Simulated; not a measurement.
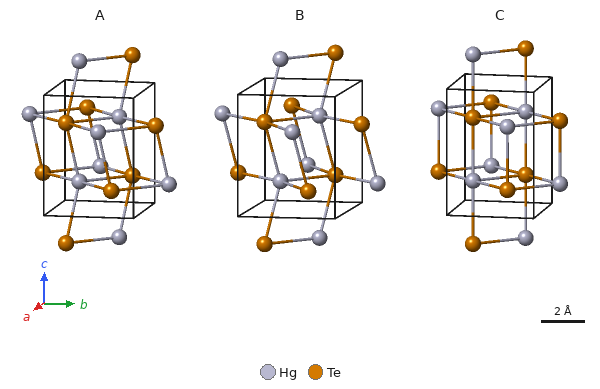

3 geometries from one relaxation of solid HgTe (set up in Cmcm), in shuffled order. The picture is a ball-and-stick view of the cell of the calculation, seen slightly off an axis.

The run lets cell and atoms move.

Theory: Kohn-Sham DFT of a periodic cell, PBEsol with D3(BJ), built-in PAW. (plane-wave cutoff 420 eV; k-point mesh 6 × 6 × 5; occupations fermi-dirac; smearing width 0.05 eV; no spin polarisation; cell and atoms relaxed; force threshold 0.01 eV/Å; at most 40 steps)

Put them in the order of the run, from the start to the converged end.

B, A, C. They are steps 0, 5, 11, at +125 meV per atom, +39.6 meV per atom relative to the last. The largest moves relative to the cell, 0.55 Å, are those of Hg atoms. Largest moves by element: Hg 0.55 Å, Te 0.20 Å. The volume changes by −14.0 %, with a = b 4.580 → 4.154 Å (−9.3 %), c 5.798 → 5.995 Å (+3.4 %), γ 98.4° → 90.0°. Among the contacts that change: Hg–Te 3.871 → 2.938 Å, Hg–Te 3.063 → 2.938 Å, Hg–Te 3.020 → 2.937 Å, Hg–Te 3.032 → 2.998 Å. New bonds form, among them: Hg–Te (3.87 → 2.94 Å). Bond angles that change, for instance: Te–Hg–Te 146.0° → 179.9°, Hg–Te–Hg 146.0° → 179.9°, Hg–Te–Hg 73.0° → 90.0°. The space group (tolerance 0.01 Å) goes from Cmcm (No. 63) to I4/mmm (No. 139). The energy falls by 125 meV per atom in 10 accepted moves (11 points after the start). Largest force component: 0.21 eV/Å at the start, 0.00077 eV/Å at the end. Pressure: −5.52 GPa at the start and −0.01 GPa at the end. At 1 point the geometry stayed and the basis and grid were re-selected for the new cell (energy shift of 0.6 meV per atom at most each time).

Time and hardware: the PBEsol+D3(BJ) cell relaxation behind this (4 atoms in its input) took 70 s of wall time on 2 threads of Arm Neoverse V2, with a peak memory of 0.49 GiB. The command was `dft run input.yaml --threads 2 --pin off --max-ram 5632MiB --backend cpu --events-out ev --progress --plain --runs-dir out`. The host was shared, and the program was a development build.
